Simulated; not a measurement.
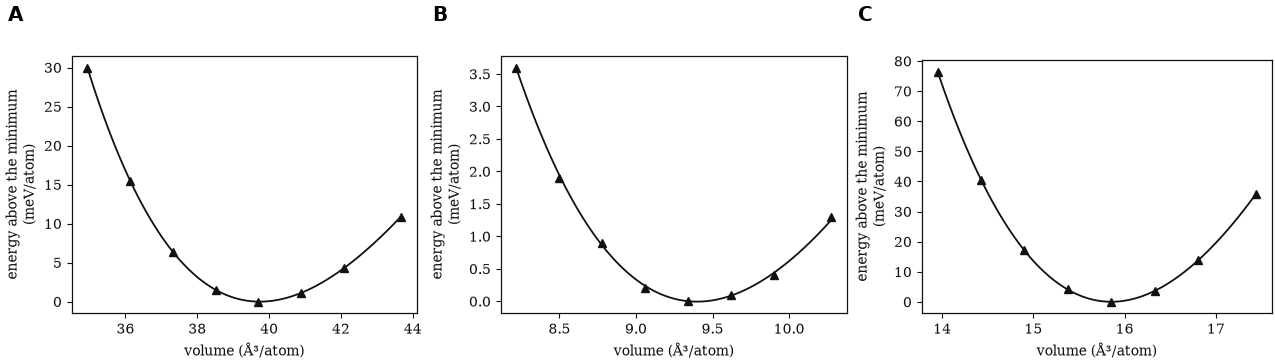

Each panel shows the energy above the minimum against volume for one of these solids: Al, P6_3/mmc (No. 194); H₃C₂, C2/m (No. 12); I, Cmce (No. 64).

Method: third-order Birch-Murnaghan fit to density functional energies at scaled volumes of the given relaxed cell, shape and atoms relaxed at each volume (as far as symmetry leaves them free); energies count from the fitted minimum; plane waves with PAW datasets, Γ-centred k mesh. Level: PBE with D3(BJ), no spin polarisation.

> Which panel belongs to which solid?

A is I (energy above the minimum from 0.0 meV/atom to 30.0 meV/atom, V0 39.74 Å³/atom, B0 11.7 GPa); B is H₃C₂ (energy above the minimum from 0.0 meV/atom to 3.6 meV/atom, V0 9.399 Å³/atom, B0 5.91 GPa); C is Al (energy above the minimum from 0.0 meV/atom to 76.5 meV/atom, V0 15.85 Å³/atom, B0 85.7 GPa).

For I, limits of the calculation: a crossing between the sampled k points may be missed.

Cost: 24 of the runs behind this (inputs of 4 to 10 atoms) took 10 to 79 s of wall time each (median 17 s), on 1 to 2 threads of various AMD EPYC, Arm Neoverse and Intel Xeon processors. The hosts were shared, and the program was a development build.
